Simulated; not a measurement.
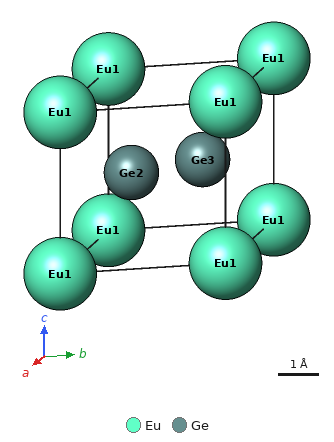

Figure 1. The structure (spheres-only view of the cell of the calculation, seen slightly off an axis; atoms are numbered from 1 in the order of the input).

EuGe₂: single-point calculation

- system: EuGe₂ (3 atoms in the cell)
- method: DFT, LDA, all-electron LAPW, scalar-relativistic, no spin polarisation

The structure derives from a Materials Project entry. It belongs to a series of runs on one base structure; here: no spin polarisation, LAPW. Figures and captions count atoms from 1; the log counts them from 0 in places.

Log:
```
settings of this run that can trade accuracy for cost: output.eigenvalues: false. Do not mix this run's numbers with those of runs without the same settings; the input reference describes each key
Eu: projections on atomic orbitals take those of the free atom 1s2 2s2 2p6 3s2 3p6 3d10 4s2 4p6 4d10 4f7 5s2 5p6 5d0 6s2, of charge +0.00 (hamiltonian.pseudopotentials.projection_atoms)
Ge: projections on atomic orbitals take those of the free atom 1s2 2s2 2p6 3s2 3p6 3d10 4s2 4p2, of charge +0.00 (hamiltonian.pseudopotentials.projection_atoms)
LAPW: plane waves up to 8.803 Å⁻¹, error target 1.0e-3 eV per atom; small_component_spin mean_spin; Ge in spheres of 1.260 Å, 22 of its electrons in bands, Dirac shells []; Eu in spheres of 1.460 Å, 35 of its electrons in bands, Dirac shells [] (how accurate: hamiltonian.pseudopotentials.lapw.basis_error, Limitations)
Engine: dft, aarch64-unknown-linux-gnu
Pseudopotentials: kind: all_electron
Pseudopotential: Eu, LAPW, valence charge 35, lapw/all_electron/scalar/gaussian/Eu, Koelling and Harmon's equation, gaussian nucleus
Pseudopotential: Ge, LAPW, valence charge 22, lapw/all_electron/scalar/gaussian/Ge, Koelling and Harmon's equation, gaussian nucleus
Functional definition: SPW92
  exchange = slater_x
  correlation = pw_c
Crystal: 3 atoms, lattice volume = 70.579 Å³
Basis set: ecut = 295.24041801657233 eV, 781 PW (Γ), exchange–correlation at level 2
Bands: 48, of which v1, the nominal top of the filled ones, is band 40 counted from 1 (39 counted from 0)
Symmetry: 12 space group operations
Space group: P-3m1 (ITA 164), of the structure as read, at distance tolerance 4.1e-5 Å
k-points: 55 of 448
Non-local potential: Eu, projectors of the file, none
Non-local potential: Ge, projectors of the file, none
Initial density: superposition of atomic densities (chi_scale 0.1, normalization cell)
Initial wavefunctions: plane waves of lowest kinetic energy (no species holds an atomic orbital)
Functional: x = slater, c = lda
iter 1 solved again at ethr=4.78e-2 eV; its pass at ethr=1.00e-1 eV (dr2=3.78e1 eV) is discarded
SCF iter   1: F=—  HF=-408947.683756 eV  |F-HF|=—  |Δ(HF+E_count)|=         —  Δρ=1.39e-1  dr2=3.78e1  ethr=4.78e-2  ⟨swp⟩=2.0  Hψ=15478  notcnv=0
preconditioner: auto → Kerker (q_TF=auto, 2.780 Å⁻¹)  [metal: Δε(μ)=0.001 eV  Ē_g=18.343 eV  σ=0.030 eV  W_gap=0.01  n_scr=20 (ndim 8)  ℏωp=29.0 eV  f_vac=0.000  D(μ)=14.91/eV (n_scr^D=290)]
SCF iter   2: F=—  HF=-409249.572406 eV  |F-HF|=—  |Δ(HF+E_count)|=    3.02e2  Δρ=2.79e-1  dr2=1.49e2  ethr=4.78e-2  ⟨swp⟩=3.0  Hψ=7620  notcnv=0  recentre
preconditioner: auto → Resta (q_TF=auto, 2.780 Å⁻¹)  ε∞=2.4  [insulator: Δε(μ)=0.206 eV  Ē_g=24.574 eV  σ=0.030 eV  W_gap=0.78  n_scr=20 (ndim 8)  ℏωp=29.0 eV  f_vac=0.000  D(μ)=0.63/eV (n_scr^D=0)  ε∞_Penn≈2.4]
SCF iter   3: F=—  HF=-408965.366584 eV  |F-HF|=—  |Δ(HF+E_count)|=    2.84e2  Δρ=2.31e-1  dr2=1.04e2  ethr=4.78e-2  ⟨swp⟩=2.8  Hψ=7377  notcnv=0
iter 4 solved again at ethr=1.64e-4 eV; its pass at ethr=4.78e-2 eV (dr2=1.29e-1 eV) is discarded
SCF iter   4: F=—  HF=-408939.995601 eV  |F-HF|=—  |Δ(HF+E_count)|=    2.54e1  Δρ=1.04e-2  dr2=1.29e-1  ethr=1.64e-4  ⟨swp⟩=2.3  Hψ=12415  notcnv=0  defer=1
SCF iter   5: F=—  HF=-408941.145192 eV  |F-HF|=—  |Δ(HF+E_count)|=         —  Δρ=2.79e-2  dr2=1.13e0  ethr=1.64e-4  ⟨swp⟩=2.0  Hψ=8175  notcnv=0
the basis was enlarged: its passes take 685.9 KiB over the memory plan, 2 of 2 planned eigensolver slots
SCF iter   6: F=—  HF=-408940.256253 eV  |F-HF|=—  |Δ(HF+E_count)|=   8.89e-1  Δρ=2.70e-2  dr2=1.43e0  ethr=1.64e-4  ⟨swp⟩=2.0  Hψ=8112  notcnv=0
SCF iter   7: F=—  HF=-408940.272026 eV  |F-HF|=—  |Δ(HF+E_count)|=   1.58e-2  Δρ=2.84e-2  dr2=1.59e0  ethr=1.64e-4  ⟨swp⟩=2.0  Hψ=7610  notcnv=0
SCF iter   8: F=—  HF=-408940.067310 eV  |F-HF|=—  |Δ(HF+E_count)|=   2.05e-1  Δρ=1.63e-2  dr2=4.84e-1  ethr=1.64e-4  ⟨swp⟩=2.0  Hψ=7919  notcnv=0
SCF iter   9: F=—  HF=-408940.022530 eV  |F-HF|=—  |Δ(HF+E_count)|=   4.48e-2  Δρ=1.32e-2  dr2=3.31e-1  ethr=1.64e-4  ⟨swp⟩=2.0  Hψ=7021  notcnv=0
SCF iter  10: F=—  HF=-408939.958255 eV  |F-HF|=—  |Δ(HF+E_count)|=   6.43e-2  Δρ=1.99e-3  dr2=5.12e-3  ethr=1.64e-4  ⟨swp⟩=2.0  Hψ=7882  notcnv=0
SCF iter  11: F=—  HF=-408939.955727 eV  |F-HF|=—  |Δ(HF+E_count)|=   2.53e-3  Δρ=5.56e-4  dr2=5.69e-4  ethr=6.47e-6  ⟨swp⟩=2.0  Hψ=7956  notcnv=0
SCF iter  12: F=—  HF=-408939.957756 eV  |F-HF|=—  |Δ(HF+E_count)|=   2.03e-3  Δρ=1.41e-3  dr2=1.31e-3  ethr=7.21e-7  ⟨swp⟩=2.0  Hψ=7956  notcnv=0  recentre
SCF iter  13: F=—  HF=-408939.955519 eV  |F-HF|=—  |Δ(HF+E_count)|=   2.24e-3  Δρ=3.85e-4  dr2=1.22e-4  ethr=7.21e-7  ⟨swp⟩=2.0  Hψ=7956  notcnv=0
SCF iter  14: F=—  HF=-408939.955466 eV  |F-HF|=—  |Δ(HF+E_count)|=   5.29e-5  Δρ=1.30e-4  dr2=3.10e-5  ethr=1.55e-7  ⟨swp⟩=2.0  Hψ=7956  notcnv=0
SCF iter  15: F=—  HF=-408939.955461 eV  |F-HF|=—  |Δ(HF+E_count)|=   5.61e-6  Δρ=6.84e-5  dr2=5.76e-6  ethr=3.92e-8  ⟨swp⟩=2.0  Hψ=7956  notcnv=0
SCF iter  16: F=—  HF=-408939.955459 eV  |F-HF|=—  |Δ(HF+E_count)|=   1.51e-6  Δρ=1.78e-5  dr2=3.49e-7  ethr=7.29e-9  ⟨swp⟩=2.0  Hψ=7956  notcnv=0
SCF iter  17: F=—  HF=-408939.955459 eV  |F-HF|=—  |Δ(HF+E_count)|=   5.59e-9  Δρ=4.96e-6  dr2=2.73e-8  ethr=4.41e-10  ⟨swp⟩=2.0  Hψ=7956  notcnv=0
SCF iter  18: F=—  HF=-408939.955459 eV  |F-HF|=—  |Δ(HF+E_count)|=   3.21e-8  Δρ=1.09e-5  dr2=1.65e-7  ethr=3.45e-11  ⟨swp⟩=2.0  Hψ=7956  notcnv=0
SCF iter  19: F=-408939.955459 eV  HF=-408939.955459 eV  |F-HF|=1.65e-8  |Δ(HF+E_count)|=   5.68e-8  Δρ=1.40e-6  dr2=1.43e-9  ethr=3.45e-11  ⟨swp⟩=2.0  Hψ=7956  notcnv=0
SCF 1 converged in 19 iterations: F = -408939.955459 eV  dr2 = 1.43e-9
```

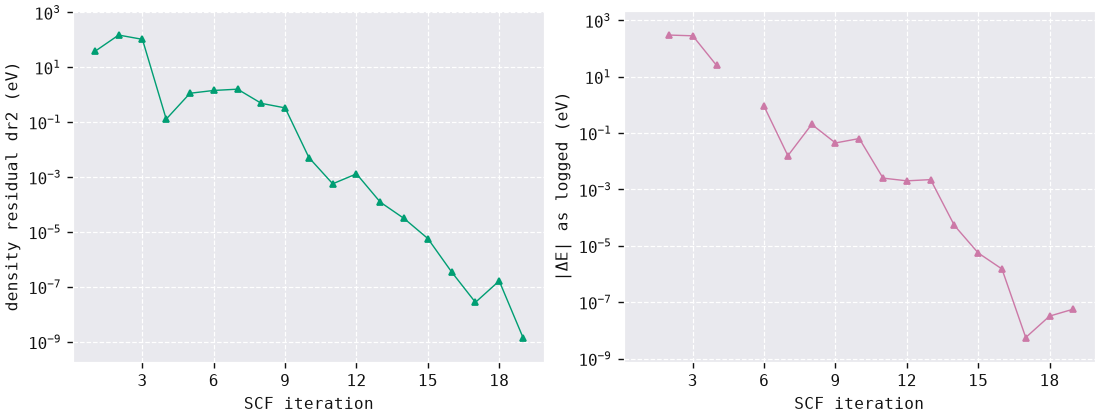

Figure 2. Convergence of the self-consistent field: density residual dr2 and size of the energy change against the SCF iteration. The residual falls unevenly and jumps up by a factor of two or more 4 times on the way down.

```
SCF converged after 19 iterations
Free energy (F): -408939.955459 eV
Harris-Foulkes:  -408939.955459 eV  (|F-HF|=1.65e-8)
Internal energy: -408939.771736 eV  (E = F + TS)
E sigma→0 (E₀):  -408939.863598 eV
Entropy (-TS):   -0.183723 eV (-61.241 meV/atom)
Fermi energy:    12.948236 eV
--- Per-component energies (eV) ---
  E_band       = -5226.313014
  E_kinetic    = 435992.244192
  E_xc         = -10587.416285
  E_electrostatic = -834344.599644  (all electrons and nuclei)
  E_smearing   = -0.183723  (= −TS)
  E_closure    = 0.000000  (closes the sum)
  E_atoms      = -408924.156020  (free atoms, spherical and without spin; not in F)
  Σ components = -408939.955459   (vs F -408939.955459, Δ=0.00e0)
  Basis errors (estimates in eV, not in F): energy 3.1e-4 per atom: plane waves 2.7e-4 (1.6e-4 summed), levels above the bands 2.4e-52, relativity 4.1e-9, radial functions 3.5e-5, core shells 1.2e-10; eigenvalues (radial functions only) 7.5e-7; not estimated: angular momenta, meshes, grids; target (lapw.basis_error) 1.0e-3; muffin-tin radii Ge 1.260 Å, Eu 1.460 Å
--- Forces (eV/Å), atoms counted from 1 ---
  atom   1  Eu     0.00000000    -0.00000000    -0.00000000
  atom   2  Ge     0.00000000     0.00000000     0.04309627
  atom   3  Ge    -0.00000000    -0.00000000    -0.04309627
  max |Σ_I F_I| component: 1.39e-17 eV/Å
--- Stress (GPa, compression-positive) ---
       -7.400672      -0.000000       0.000000
        0.000000      -7.400672      -0.000000
        0.000000      -0.000000      -9.863511
  P = ⅓ Tr σ = -8.2216 GPa (-82.216 kbar)
--- Band table (eV; the first three rows and the last of 55) ---
  k-point 0: bands = ["-330.5521", "-242.2129", "-242.2129", "-242.1771", "-149.6224", "-149.6212", "-119.1804", "-119.1804", "-119.1673", "-119.1444", "-119.1444", "-97.2915", "-97.2915", "-97.2842", "-97.2842", "-97.2282", "-97.2272", "-27.8342", "-11.6255", "-11.6255", "-11.5707", "-11.5527", "-11.5527", "-11.5141", "-11.5141", "-11.4517", "-11.4517", "-11.4084", "-6.7209", "-6.6526", "-6.6526", "1.3694", "9.7756", "10.5617", "10.5617", "11.3893", "12.7605", "12.8191", "12.8191", "12.9353", "12.9353", "13.0076", "13.0205", "13.1903", "15.3674", "15.3674", "16.1995", "16.3602"]
  k-point 1: bands = ["-330.5521", "-242.2129", "-242.2129", "-242.1771", "-149.6224", "-149.6212", "-119.1804", "-119.1804", "-119.1673", "-119.1444", "-119.1444", "-97.2915", "-97.2915", "-97.2842", "-97.2842", "-97.2282", "-97.2272", "-27.8336", "-11.6255", "-11.6255", "-11.5703", "-11.5528", "-11.5528", "-11.5140", "-11.5140", "-11.4520", "-11.4520", "-11.4080", "-6.7524", "-6.6500", "-6.6500", "1.4902", "9.7660", "10.5102", "10.6494", "10.6494", "12.8262", "12.8262", "12.8845", "12.9589", "12.9589", "12.9858", "13.0078", "13.9054", "14.5361", "14.5361", "16.6441", "16.6441"]
  k-point 2: bands = ["-330.5521", "-242.2129", "-242.2129", "-242.1771", "-149.6224", "-149.6212", "-119.1804", "-119.1804", "-119.1673", "-119.1444", "-119.1444", "-97.2915", "-97.2915", "-97.2842", "-97.2842", "-97.2282", "-97.2272", "-27.8320", "-11.6255", "-11.6255", "-11.5694", "-11.5532", "-11.5532", "-11.5136", "-11.5136", "-11.4528", "-11.4528", "-11.4071", "-6.8217", "-6.6442", "-6.6442", "1.7816", "9.0205", "10.1897", "10.8677", "10.8677", "12.8544", "12.8544", "12.8764", "12.8992", "13.0081", "13.0408", "13.0408", "13.6936", "13.6936", "15.1295", "15.6468", "15.6468"]
  k-point 54: bands = ["-330.5521", "-242.2129", "-242.2129", "-242.1771", "-149.6219", "-149.6217", "-119.1804", "-119.1804", "-119.1673", "-119.1444", "-119.1444", "-97.2921", "-97.2885", "-97.2872", "-97.2836", "-97.2278", "-97.2276", "-27.8253", "-11.7274", "-11.6368", "-11.6075", "-11.5606", "-11.5130", "-11.4961", "-11.4411", "-11.4345", "-11.4303", "-11.4066", "-6.8071", "-6.7512", "-6.7125", "3.7166", "4.5120", "9.0271", "11.0064", "11.1528", "12.8916", "12.9035", "12.9328", "12.9366", "12.9641", "12.9657", "12.9772", "14.6487", "15.8287", "16.1819", "17.3071", "17.6156"]
--- Löwdin populations: 3 sites ---
  site symbol       q [e]
     0     Eu     62.8983
     1     Ge     32.0214
     2     Ge     32.0214
  spilling = 0.000463 (of n_electrons = 127.000000)
settings of this run that can trade accuracy for cost: output.eigenvalues: false. Do not mix this run's numbers with those of runs without the same settings; the input reference describes each key
```

File populations.tsv:
```
# site	symbol	l	j	q
# orbitals = lowdin
# n_electrons = 127.000000
# spilling = 0.000463
# projection_atom_Eu: 1s2 2s2 2p6 3s2 3p6 3d10 4s2 4p6 4d10 4f7 5s2 5p6 5d0 6s2
# projection_atom_Ge: 1s2 2s2 2p6 3s2 3p6 3d10 4s2 4p2
0	Eu	0_1S	-	1.999999
0	Eu	0_2S	-	1.999982
0	Eu	0_3S	-	1.999779
0	Eu	0_4S	-	1.997618
0	Eu	0_5S	-	1.955823
0	Eu	0_6S	-	0.338762
0	Eu	1_2P	-	5.999999
0	Eu	1_3P	-	5.999991
0	Eu	1_4P	-	5.999858
0	Eu	1_5P	-	5.978594
0	Eu	2_3D	-	9.999994
0	Eu	2_4D	-	9.999836
0	Eu	2_5D	-	1.911346
0	Eu	3_4F	-	6.716747
1	Ge	0_1S	-	1.999985
1	Ge	0_2S	-	1.999343
1	Ge	0_3S	-	1.986334
1	Ge	0_4S	-	1.362165
1	Ge	1_2P	-	5.999983
1	Ge	1_3P	-	5.996759
1	Ge	1_4P	-	2.681857
1	Ge	2_3D	-	9.994999
2	Ge	0_1S	-	1.999985
2	Ge	0_2S	-	1.999343
2	Ge	0_3S	-	1.986334
2	Ge	0_4S	-	1.362165
2	Ge	1_2P	-	5.999983
2	Ge	1_3P	-	5.996759
2	Ge	1_4P	-	2.681857
2	Ge	2_3D	-	9.994999
```

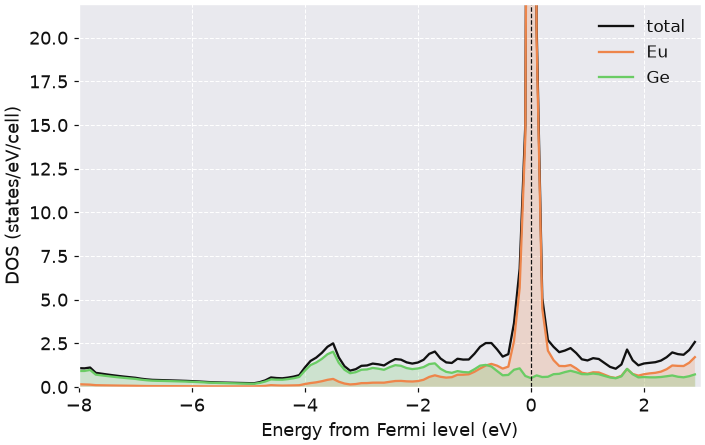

Figure 3. Density of states (projected on atomic shells), with energies from the Fermi level. There are states at the Fermi level: a metal at this level of theory.

This output came from the following input.

The input:
```yaml
crystal:
  lattice:
    - [4.3582518841, 0.0, 0.0]
    - [-2.179125942, 3.7743568477, 0.0]
    - [0.0, 0.0, 4.29062733]
  atoms:
    - { symbol: Eu, position: [0.0, 0.0, 0.0] }
    - { symbol: Ge, position: [0.6666666667, 0.3333333333, 0.51573293] }
    - { symbol: Ge, position: [0.3333333333, 0.6666666667, 0.48426707] }
kpoints:
  mp_grid: { grid: [8, 8, 7] }
scf:
  occupations: { method: fermi_dirac, width: 0.03 }
hamiltonian:
  xc: lda
  pseudopotentials: { kind: all_electron, lapw: { basis_error: 0.001 } }
output:
  forces: true
  stress: true
  eigenvalues: false
  populations: true
  dos: { projected: true, de: 0.1, e_range: [-8, 5] }
```

Command:
```bash
dft run input.yaml --threads 2 --pin off --max-ram 6144MiB --backend cpu --events-out ev --progress --plain --runs-dir out
```

Summary:

| quantity | value |
| --- | --- |
| outcome | converged |
| space group (tolerance 0.01 Å) | P-3m1 (164) |
| electrons in bands | 79 |
| free energy | −408939.9555 eV |
| Fermi energy | 12.948 eV |
| pressure | −8.22 GPa |
| electronic character | metal |
| largest force (length of the vector) | 0.043 eV/Å |
| hardware | 2 threads of Arm Neoverse V1, 24 GiB of memory available, shared host |
| wall time | 41 s (CPU time 82 s) |
| peak memory | 0.59 GiB |

Notes:

The f shell of Eu is treated without spin polarisation, U or localised f states, so volume, moduli and energies can differ much from those of the real material. The cell is under a tension of 8.2 GPa at this level, so it is not at its volume of zero pressure.
